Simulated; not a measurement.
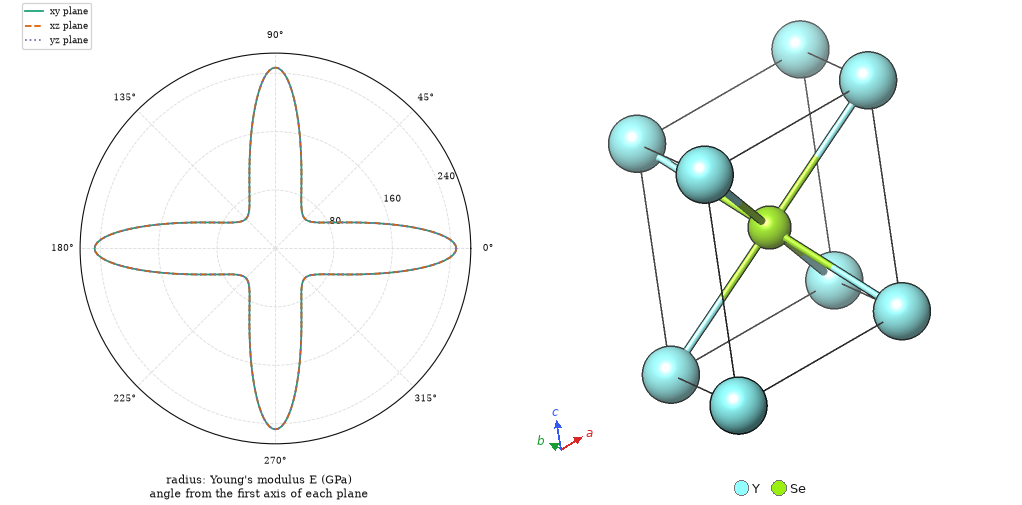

The plot gives the computed Young's modulus as a function of direction in the xy, xz and yz planes for YSe, space group Fm-3m (No. 225). The cell is drawn beside the plot.

The given structure:
```
CELL_PARAMETERS angstrom
0.00000 2.81612 2.81612
2.81612 0.00000 2.81612
2.81612 2.81612 0.00000
ATOMIC_POSITIONS crystal
Y 0.00000 0.00000 0.00000
Se 0.50000 0.50000 0.50000
```

How it was computed, with an electronic-structure code: elastic stress-strain coefficients at zero temperature from small strains of the given cell, Voigt order xx yy zz yz xz xy, Cartesian axes of the cell vectors; plane waves with PAW datasets, Γ-centred k mesh. Level: PBEsol, no spin polarisation.

```json
{"setting": "wave cutoff", "value": "420 eV"}
{"setting": "k mesh", "value": "14×14×14"}
{"setting": "occupations", "value": "Fermi–Dirac"}
{"setting": "smearing width", "value": "0.15 eV"}
{"setting": "ions", "value": "relaxed"}
{"setting": "strain amplitude", "value": "0.005"}
```

This calculation gives: bulk modulus 99.2 GPa, shear modulus 39.8 GPa, least Young's modulus over all directions 45.6 GPa and largest 247.6 GPa.

Now the cell is compressed by 6.0 % in volume, to 20.99 Å³/atom. How do these quantities change?

The bulk modulus rises from 99.2 to 127.8 GPa (+29 %), the shear modulus rises from 39.8 to 46.7 GPa (+17 %), the least Young's modulus over all directions hardly changes (45.6 and 45.2 GPa) and the largest rises from 247.6 to 321.7 GPa (+30 %). The shift of the bulk modulus amounts to a pressure derivative K′ = −d ln K/d ln V of 4.09.

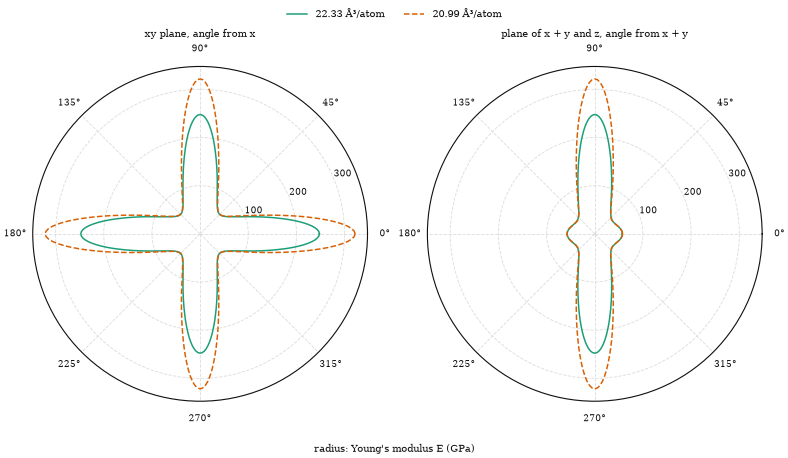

The two results together.

For both, limits of the calculation: metal sensitive to the k mesh; no spin polarisation, a magnetic state may lie lower.

Of two timed runs behind this (PBEsol elastic-constant; inputs of 2 atoms), the shorter needed 2 min of wall time and the longer 2.4 min, on one thread of Arm Neoverse V1. Launch command: `dft run input.yaml --threads 1 --pin off --max-ram 3072MiB --backend cpu --events-out ev --progress --plain --runs-dir out`. The hosts were shared, and the program was a development build.
